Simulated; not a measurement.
# Geometry relaxation of FeHO₂ (part 1 of 3)

FeHO₂ (Pnma, 16 atoms in the cell), computed with DFT PBE+U, scalar-relativistic, plane waves, PAW, Ueff = 4 eV on Fe d, spin-polarised.

The structure derives from an entry of the Crystallography Open Database.

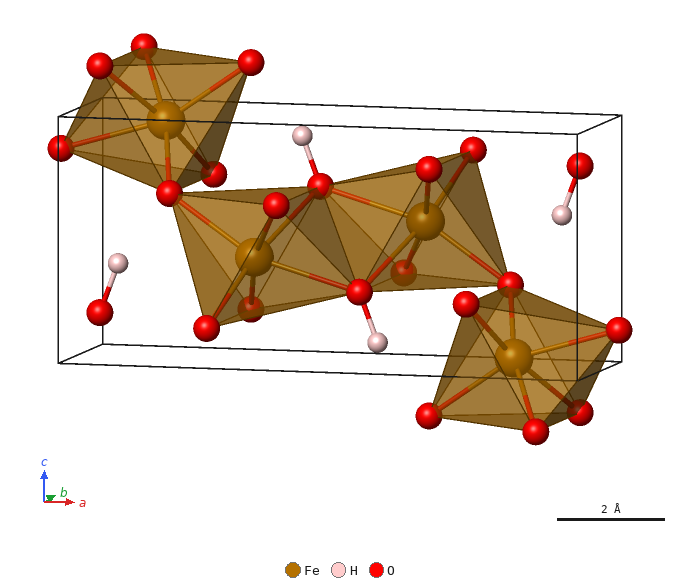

The starting structure (polyhedral view of the cell of the calculation, seen slightly off an axis; polyhedra are completed across the faces of the cell). An atom can appear more than once, as a periodic image.

## Input file
```yaml
crystal:
  lattice:
    - [10.1102736672, 0.0, 0.0]
    - [0.0, 3.0821029936, 0.0]
    - [0.0, 0.0, 4.660447562]
  atoms:
    - { symbol: Fe, position: [0.856514269, 0.25, 0.0633462634], spin: 4.29 }
    - { symbol: Fe, position: [0.143485731, 0.75, 0.9366537366], spin: -4.29 }
    - { symbol: Fe, position: [0.643485731, 0.75, 0.5633462634], spin: -4.29 }
    - { symbol: Fe, position: [0.356514269, 0.25, 0.4366537366], spin: 4.29 }
    - { symbol: H, position: [0.0937463143, 0.25, 0.3927931441] }
    - { symbol: H, position: [0.9062536857, 0.75, 0.6072068559] }
    - { symbol: H, position: [0.4062536857, 0.75, 0.8927931441] }
    - { symbol: H, position: [0.5937463143, 0.25, 0.1072068559] }
    - { symbol: O, position: [0.1928963225, 0.25, 0.6831185164] }
    - { symbol: O, position: [0.8071036775, 0.75, 0.3168814836] }
    - { symbol: O, position: [0.3071036775, 0.75, 0.1831185164] }
    - { symbol: O, position: [0.6928963225, 0.25, 0.8168814836] }
    - { symbol: O, position: [0.0587455395, 0.25, 0.1907690824] }
    - { symbol: O, position: [0.9412544605, 0.75, 0.8092309176] }
    - { symbol: O, position: [0.4412544605, 0.75, 0.6907690824] }
    - { symbol: O, position: [0.5587455395, 0.25, 0.3092309176] }
basis:
  ecutwfc: 420
  ecutrho_ratio: 4
kpoints:
  mp_grid: { grid: [2, 6, 4] }
hamiltonian:
  xc: pbe
  hubbard: { sites: [{ species: Fe, l: d, u_eff: 4.0 }] }
scf:
  occupations: { method: gaussian, width: 0.05 }
  lower_state_search: "off"
output:
  forces: true
  stress: true
  eigenvalues: true
  populations: true
magnetization:
  spin_polarized: true
relax:
  f_tol: 0.01
  max_steps: 30
  cell: { stress_tol: 0.05 }
checkpoint:
  read: start.run
  write: ck
  compress: false
  write_wavefunctions: false
  write_every: 100000
```

Launched with:
```bash
dft run input.yaml --threads 8 --pin off --max-ram 22528MiB --backend cpu --events-out ev --progress --plain --runs-dir out
```

## The program's output
```
Warning: checkpoint.read: spin seed differs: saved e9973fde59ca…, current f56dc3ccc5f9…; the loaded state replaces the seed-built initial guess (but the starting_ns of a DFT+U solve that opens without the state's occupation matrices), so the run may converge into the producing seed's basin, or, where the symmetry group that follows from this deck's starting moments and starting_ns does not hold the saved magnetisation, lose that magnetisation at its first build. Where atoms have moved since the state was saved, this difference can also decide whether moments are moved with them. A self-consistent run of this deck without the state starts from its starting moments and, under a DFT+U term, its starting_ns
Fe: projections on atomic orbitals take those of the free atom [Ne] 3s2 3p6 3d6 4s2, of charge +0.00 (hamiltonian.pseudopotentials.projection_atoms); the dataset's partial waves leave at most 1.1e-6 of an orbital's norm unspanned inside its sphere
H: projections on atomic orbitals take those of the free atom 1s1, of charge +0.00 (hamiltonian.pseudopotentials.projection_atoms); the dataset's partial waves leave at most 1.2e-11 of an orbital's norm unspanned inside its sphere
O: projections on atomic orbitals take those of the free atom [He] 2s2 2p4, of charge +0.00 (hamiltonian.pseudopotentials.projection_atoms); the dataset's partial waves leave at most 1.9e-8 of an orbital's norm unspanned inside its sphere
Engine: dft, x86_64-unknown-linux-gnu
Pseudopotentials: kind: paw
Pseudopotential: Fe, paw, valence charge 16, recommended cutoff 420 eV (normal), Fe.paw
Pseudopotential: H, paw, valence charge 1, recommended cutoff 420 eV (normal), H.paw
Pseudopotential: O, paw, valence charge 6, recommended cutoff 420 eV (normal), O.paw
Functional definition: PBE
  parameter kappa = 0.804
  parameter beta = 0.06672455060314922
  exchange = pbe_x(kappa = kappa, mu = beta*pi^2/3)
  correlation = pbe_c(beta = beta)
Crystal: 16 atoms, lattice volume = 145.224 Å³
Basis set: ecut = 420 eV, 2837 PW (Γ), exchange–correlation on 144×48×64 points (8 copies of the dense FFT grid, shifted against one another)
Bands: 83, of which v1, the nominal top of the filled ones, is band 58 counted from 1 (57 counted from 0)
Symmetry: 4 space group operations
Space group: Pmc21 (ITA 26), of the structure as read, at distance tolerance 5.3e-5 Å
Magnetic group: BNS 62.443 (UNI 541), of the structure as read, at distance tolerance 5.3e-5 Å
k-points: 24 of 48
Non-local potential: Fe, projectors of the file, l = 0: 3, l = 1: 2, l = 2: 3, l = 3: 1
Non-local potential: H, projectors of the file, l = 0: 2, l = 1: 1
Non-local potential: O, projectors of the file, l = 0: 2, l = 1: 2, l = 2: 1
PAW form: soft (Blöchl's): semilocal exchange-correlation on the pseudo side does not see the compensation charge
PAW one-centre angular grid: Fe, 590 points (default); XC on 64 Gauss nodes
PAW one-centre angular grid: H, 110 points (default); XC on 64 Gauss nodes
PAW one-centre angular grid: O, 110 points (default); XC on 64 Gauss nodes
Initial density: read from a saved state, or passed on in memory by an earlier SCF of this step, an earlier step, the calling program or the single point that the run made first
Stability of the state it starts from, as read at its close in the collinear treatment: not read negative (Ritz values of 1 − χ₀K, real part plus size of imaginary part, from 0.72 to 0.78, by its mixing steps under the symmetry group of the SCF that read it); its run was given moments
Starting moments: Σ|m| = 17.16 μB on 4 of 16 sites; this step starts from the density that it was given
Initial wavefunctions: pseudopotential atomic-orbital guess
Functional: x = pbe(κ = 0.804, μ = 0.2195149727645171), c = pbe(β = 0.06672455060314922)
iter 1 solved again at ethr=1.46e-7 eV; its pass at ethr=3.10e-3 eV (dr2=1.70e-4 eV) is discarded
SCF iter   1: F=—  HF=-22517.173727 eV  |F-HF|=—  |Δ(HF+E_count)|=         —  Δρ=3.01e-6 (↑3.01e-6 ↓3.01e-6)  dr2=2.79e-8  dr2_m=1.59e-9  M=0.000 μB ∫|m|=17.960 μB  β_m=0.30  ethr=1.46e-7  ⟨swp⟩=3.6  Hψ=25105  notcnv=0
eigensolver tolerance schedule: the retry pair's looser diagonalisation over-reported the residual by 6082.63 of it (diagonalisation noise at 0.40 of the residual, at the tolerance the schedule requests for it); recorded, not acted on — ethr = c·dr2/N_el stays at c = 1.0e-1
preconditioner: auto → Resta (q_TF=auto, 2.628 Å⁻¹)  ε∞=5.0  [insulator: Δε(μ)=1.808 eV  Ē_g=14.103 eV  σ=0.050 eV  W_gap=1.00  n_scr=44 (ndim 8)  ℏωp=28.2 eV  f_vac=0.067  D(μ)=0.00/eV (n_scr^D=0)  ε∞_Penn≈5.0]
spin=Collinear: Resta preconditioning applied to the charge; magnetization (m = ρ↑ − ρ↓) channel mixes plain (no charge-response kernel on spin).
SCF iter   2: F=—  HF=-22517.173733 eV  |F-HF|=—  |Δ(HF+E_count)|=   6.44e-6  Δρ=1.31e-6 (↑1.31e-6 ↓1.31e-6)  dr2=4.33e-9  dr2_m=6.55e-10  M=0.000 μB ∫|m|=17.960 μB  β_m=0.35  ethr=2.40e-11  ⟨swp⟩=7.9  Hψ=15544  notcnv=0
SCF iter   3: F=-22517.173733 eV  HF=-22517.173733 eV  |F-HF|=1.96e-9  |Δ(HF+E_count)|=   1.54e-9  Δρ=8.29e-7 (↑8.29e-7 ↓8.29e-7)  dr2=2.01e-9  dr2_m=3.55e-10  M=0.000 μB ∫|m|=17.960 μB  ethr=3.74e-12  ⟨swp⟩=1.0  Hψ=8160  notcnv=0
SCF 1 converged in 3 iterations: F = -22517.173733 eV  dr2 = 2.01e-9
  greatest PAW one-centre occupation: 1.002 electrons in one spin orbital (limit 2), on the Fe atom at site 3 (counted from 0), in its partial waves of l = 1
relax step   1: F+E_penalty+E_count = -22517.17373320 eV  Δ(F+E_penalty+E_count) = +0.000e0 eV  max|allowed force component| = 3.164e-1 eV/Å  Δτ_max = 0.0000 Å  P = -1.964 GPa  Ω = 145.224 Å³  (3 SCF iters, dr2 threshold 1.00e-7 eV, accepted)
Crystal: 16 atoms, lattice volume = 144.281 Å³
Basis set: ecut = 420 eV, 2817 PW (Γ), exchange–correlation on 144×48×64 points (8 copies of the dense FFT grid, shifted against one another)
Initial density: handed on by an earlier stage of this run
Initial wavefunctions: those handed on with the density
iter 1 solved again at ethr=4.61e-6 eV; its pass at ethr=3.10e-3 eV (dr2=5.34e-3 eV) is discarded
SCF iter   1: F=—  HF=-22517.204713 eV  |F-HF|=—  |Δ(HF+E_count)|=         —  Δρ=1.87e-3 (↑1.87e-3 ↓1.87e-3)  dr2=5.49e-3  dr2_m=1.52e-3  M=0.000 μB ∫|m|=17.929 μB  β_m=0.30  ethr=4.61e-6  ⟨swp⟩=2.3  Hψ=19561  notcnv=0
preconditioner: auto → Resta (q_TF=auto, 2.631 Å⁻¹)  ε∞=5.0  [insulator: Δε(μ)=1.820 eV  Ē_g=14.157 eV  σ=0.050 eV  W_gap=1.00  n_scr=44 (ndim 8)  ℏωp=28.3 eV  f_vac=0.067  D(μ)=0.00/eV (n_scr^D=0)  ε∞_Penn≈5.0]
spin=Collinear: Resta preconditioning applied to the charge; magnetization (m = ρ↑ − ρ↓) channel mixes plain (no charge-response kernel on spin).
SCF iter   2: F=—  HF=-22517.205172 eV  |F-HF|=—  |Δ(HF+E_count)|=   4.59e-4  Δρ=1.32e-3 (↑1.32e-3 ↓1.32e-3)  dr2=2.50e-3  dr2_m=8.29e-4  M=0.000 μB ∫|m|=17.926 μB  β_m=0.61  ethr=4.61e-6  ⟨swp⟩=1.0  Hψ=3984  notcnv=0
SCF iter   3: F=—  HF=-22517.206083 eV  |F-HF|=—  |Δ(HF+E_count)|=   9.11e-4  Δρ=3.64e-4 (↑3.64e-4 ↓3.64e-4)  dr2=4.68e-4  dr2_m=3.40e-5  M=0.000 μB ∫|m|=17.929 μB  β_m=0.57  ethr=2.15e-6  ⟨swp⟩=2.3  Hψ=5895  notcnv=0
SCF iter   4: F=—  HF=-22517.206078 eV  |F-HF|=—  |Δ(HF+E_count)|=   5.46e-6  Δρ=1.13e-4 (↑1.13e-4 ↓1.13e-4)  dr2=4.78e-5  dr2_m=2.42e-6  M=0.000 μB ∫|m|=17.924 μB  β_m=0.58  ethr=4.04e-7  ⟨swp⟩=2.9  Hψ=5827  notcnv=0
SCF iter   5: F=—  HF=-22517.206083 eV  |F-HF|=—  |Δ(HF+E_count)|=   4.95e-6  Δρ=7.57e-5 (↑7.57e-5 ↓7.57e-5)  dr2=1.70e-5  dr2_m=2.15e-6  M=0.000 μB ∫|m|=17.926 μB  β_m=0.63  ethr=4.12e-8  ⟨swp⟩=2.0  Hψ=5388  notcnv=0
SCF iter   6: F=—  HF=-22517.206085 eV  |F-HF|=—  |Δ(HF+E_count)|=   1.99e-6  Δρ=3.11e-5 (↑3.11e-5 ↓3.11e-5)  dr2=3.18e-6  dr2_m=2.91e-7  M=0.000 μB ∫|m|=17.926 μB  β_m=0.65  ethr=1.47e-8  ⟨swp⟩=2.4  Hψ=5671  notcnv=0
SCF iter   7: F=-22517.206086 eV  HF=-22517.206085 eV  |F-HF|=1.45e-7  |Δ(HF+E_count)|=   5.85e-7  Δρ=6.67e-6 (↑6.67e-6 ↓6.67e-6)  dr2=1.95e-7  dr2_m=1.94e-8  M=0.000 μB ∫|m|=17.925 μB  ethr=1.38e-9  ⟨swp⟩=6.1  Hψ=15036  notcnv=0
SCF 2 converged in 7 iterations: F = -22517.206086 eV  dr2 = 1.95e-7
[... from here on the iterations of each SCF are left out, up to the last one ...]
relax step   2: F+E_penalty+E_count = -22517.20608560 eV  Δ(F+E_penalty+E_count) = -3.235e-2 eV  max|allowed force component| = 1.803e-1 eV/Å  Δτ_max = 0.0174 Å  P = -0.739 GPa  Ω = 144.281 Å³  energy of the carried Pulay correction = +4.569e-3 eV  (7 SCF iters, dr2 threshold 1.60e-6 eV, accepted)
Crystal: 16 atoms, lattice volume = 143.533 Å³
Basis set: ecut = 420 eV, 2801 PW (Γ), exchange–correlation on 144×48×64 points (8 copies of the dense FFT grid, shifted against one another)
preconditioner: auto → Resta (q_TF=auto, 2.633 Å⁻¹)  ε∞=5.0  [insulator: Δε(μ)=1.844 eV  Ē_g=14.197 eV  σ=0.050 eV  W_gap=1.00  n_scr=44 (ndim 8)  ℏωp=28.4 eV  f_vac=0.066  D(μ)=0.00/eV (n_scr^D=0)  ε∞_Penn≈5.0]
spin=Collinear: Resta preconditioning applied to the charge; magnetization (m = ρ↑ − ρ↓) channel mixes plain (no charge-response kernel on spin).
SCF 3 converged in 7 iterations: F = -22517.224189 eV  dr2 = 1.73e-7
relax step   3: F+E_penalty+E_count = -22517.22418902 eV  Δ(F+E_penalty+E_count) = -1.810e-2 eV  max|allowed force component| = 7.380e-2 eV/Å  Δτ_max = 0.0174 Å  P = +0.296 GPa  Ω = 143.533 Å³  energy of the carried Pulay correction = +8.218e-3 eV  (7 SCF iters, dr2 threshold 1.60e-6 eV, accepted)
Crystal: 16 atoms, lattice volume = 143.883 Å³
Basis set: ecut = 420 eV, 2809 PW (Γ), exchange–correlation on 144×48×64 points (8 copies of the dense FFT grid, shifted against one another)
preconditioner: auto → Resta (q_TF=auto, 2.632 Å⁻¹)  ε∞=5.0  [insulator: Δε(μ)=1.876 eV  Ē_g=14.188 eV  σ=0.050 eV  W_gap=1.00  n_scr=44 (ndim 8)  ℏωp=28.4 eV  f_vac=0.067  D(μ)=0.00/eV (n_scr^D=0)  ε∞_Penn≈5.0]
spin=Collinear: Resta preconditioning applied to the charge; magnetization (m = ρ↑ − ρ↓) channel mixes plain (no charge-response kernel on spin).
SCF 4 converged in 7 iterations: F = -22517.229671 eV  dr2 = 9.46e-8
relax step   4: F+E_penalty+E_count = -22517.22967111 eV  Δ(F+E_penalty+E_count) = -5.482e-3 eV  max|allowed force component| = 2.162e-2 eV/Å  Δτ_max = 0.0178 Å  P = +0.359 GPa  Ω = 143.883 Å³  energy of the carried Pulay correction = +6.512e-3 eV  (7 SCF iters, dr2 threshold 9.41e-7 eV, accepted)
Crystal: 16 atoms, lattice volume = 144.484 Å³
Basis set: ecut = 420 eV, 2825 PW (Γ), exchange–correlation on 144×48×64 points (8 copies of the dense FFT grid, shifted against one another)
preconditioner: auto → Resta (q_TF=auto, 2.630 Å⁻¹)  ε∞=5.0  [insulator: Δε(μ)=1.892 eV  Ē_g=14.142 eV  σ=0.050 eV  W_gap=1.00  n_scr=44 (ndim 8)  ℏωp=28.3 eV  f_vac=0.067  D(μ)=0.00/eV (n_scr^D=0)  ε∞_Penn≈5.0]
spin=Collinear: Resta preconditioning applied to the charge; magnetization (m = ρ↑ − ρ↓) channel mixes plain (no charge-response kernel on spin).
SCF 5 converged in 7 iterations: F = -22517.228374 eV  dr2 = 1.73e-7
relax step   5: F+E_penalty+E_count = -22517.22837368 eV  Δ(F+E_penalty+E_count) = +1.297e-3 eV  max|allowed force component| = 1.537e-1 eV/Å  Δτ_max = 0.0266 Å  P = -0.264 GPa  Ω = 144.484 Å³  energy of the carried Pulay correction = +3.586e-3 eV  (7 SCF iters, dr2 threshold 3.33e-7 eV, accepted)
Crystal: 16 atoms, lattice volume = 144.456 Å³
preconditioner: auto → Resta (q_TF=auto, 2.630 Å⁻¹)  ε∞=5.0  [insulator: Δε(μ)=1.898 eV  Ē_g=14.157 eV  σ=0.050 eV  W_gap=1.00  n_scr=44 (ndim 8)  ℏωp=28.3 eV  f_vac=0.067  D(μ)=0.00/eV (n_scr^D=0)  ε∞_Penn≈5.0]
spin=Collinear: Resta preconditioning applied to the charge; magnetization (m = ρ↑ − ρ↓) channel mixes plain (no charge-response kernel on spin).
SCF 6 converged in 5 iterations: F = -22517.230199 eV  dr2 = 6.49e-7
relax step   6: F+E_penalty+E_count = -22517.23019908 eV  Δ(F+E_penalty+E_count) = -1.825e-3 eV  max|allowed force component| = 7.143e-3 eV/Å  Δτ_max = 0.0029 Å  P = -0.030 GPa  Ω = 144.456 Å³  energy of the carried Pulay correction = +3.722e-3 eV  (5 SCF iters, dr2 threshold 1.48e-6 eV, accepted)
Initial wavefunctions: pseudopotential atomic-orbital guess (no wavefunctions were taken with the density)
preconditioner: auto → Resta (q_TF=auto, 2.630 Å⁻¹)  ε∞=5.0  [insulator: Δε(μ)=1.894 eV  Ē_g=14.155 eV  σ=0.050 eV  W_gap=1.00  n_scr=44 (ndim 8)  ℏωp=28.3 eV  f_vac=0.067  D(μ)=0.00/eV (n_scr^D=0)  ε∞_Penn≈5.0]
spin=Collinear: Resta preconditioning applied to the charge; magnetization (m = ρ↑ − ρ↓) channel mixes plain (no charge-response kernel on spin).
SCF 7 converged in 7 iterations: F = -22517.226771 eV  dr2 = 1.14e-10
```

Timing: a run of the PBE+U cell relaxation behind this (16 atoms in its input) took 67 s of wall time on 8 threads of Intel Xeon Platinum 8375C (Ice Lake), with a peak memory of 1.2 GiB. The host was shared with other jobs. The program was a development build.
